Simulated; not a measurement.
This input was run:

```yaml
crystal:
  lattice:
    - [2.3668, -3.70415, 0.0]
    - [2.3668, 3.70415, 0.0]
    - [0.0, 0.0, 13.943]
  atoms:
    - { symbol: Hg, position: [0.3414, 0.6586, 0.5039] }
    - { symbol: Hg, position: [0.6586, 0.3414, 0.0039] }
    - { symbol: I, position: [0.5931, 0.4069, 0.3711] }
    - { symbol: I, position: [0.4069, 0.5931, 0.8711] }
    - { symbol: I, position: [0.0894, 0.9106, 0.6368] }
    - { symbol: I, position: [0.9106, 0.0894, 0.1368] }
kpoints:
  mp_grid: { grid: [7, 7, 2] }
  band_path:
    path:
      - [0.0, 0.0, 0.0]
      - [0.3520671527, 0.3520671527, 0.0]
      - [0.0, 0.5, 0.0]
      - [0.0, 0.5, 0.5]
      - [0.3520671527, 0.3520671527, 0.5]
      - [0.0, 0.0, 0.5]
      - [0.0, 0.0, 0.0]
      - [-0.5, 0.5, 0.0]
    npoints: 10
scf:
  occupations: { method: fermi_dirac, width: 0.05 }
hamiltonian:
  xc: r2scan
  pseudopotentials: { kind: all_electron, lapw: { basis_error: 0.002 } }
output:
  forces: true
  stress: true
  eigenvalues: true
```

System: HgI2, space group Cmc2_1 (No. 36), 6 atoms in the primitive cell.

Computed with an electronic-structure code: r2SCAN, all-electron LAPW, no spin polarisation, no spin-orbit coupling, 7×7×2 k mesh, Fermi-Dirac smearing of 0.05 eV.

Predict the main features of the band structure and density of states. The path is Γ–X–S–R–A–Z–Γ–Y.

The material is gapped. The gap along this path is 2.32 eV and indirect, from the valence-band top between Z and Γ to the conduction-band bottom at Y; the smallest direct gap is 2.55 eV, at Y. At Z the top valence band lies only 0.01 eV lower. The top valence band spans 0.5 eV and the lowest conduction band 1.0 eV. The direct gaps are 2.70 eV at Γ, 2.78 eV at X and 3.21 eV at R. Within the window shown, the tallest peak of the filled states lies 6.1 eV under the valence-band top, at about 20 states per eV and cell.

Spin-orbit coupling is left out, which matters for Hg and I. LDA, GGA and most meta-GGA functionals understate gaps. The usual form of HgI2 is red tetragonal. In reduced coordinates of the cell that was run, X is (0.352, 0.352, 0), S is (0, 0.5, 0), R is (0, 0.5, 0.5), A is (0.352, 0.352, 0.5), Z is (0, 0, 0.5) and Y is (−0.5, 0.5, 0).

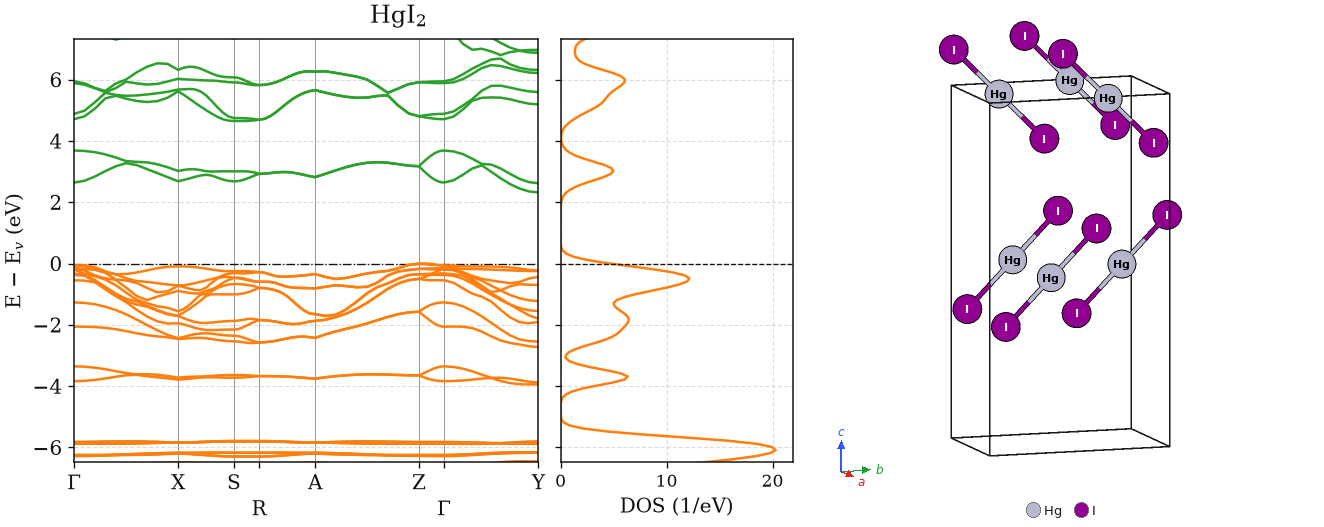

Band structure and density of states, beside the structure. Energies are counted from the top of the valence band. The path runs straight from each named point to the next. The DOS curve is built from the levels of the k mesh with Gaussians 0.55 eV wide, which also blur the band edges; ripples of that width can come from the mesh.

Timing: the r2SCAN band structure behind this (6 atoms in its input) took 3.3 min of wall time on 4 threads of AMD EPYC 7R43 (Zen 3). Command: `dft run input.yaml --threads 4 --pin off --max-ram 12288MiB --backend cpu --events-out ev --progress --plain --runs-dir out`. The host was shared with other jobs. The program was a development build.
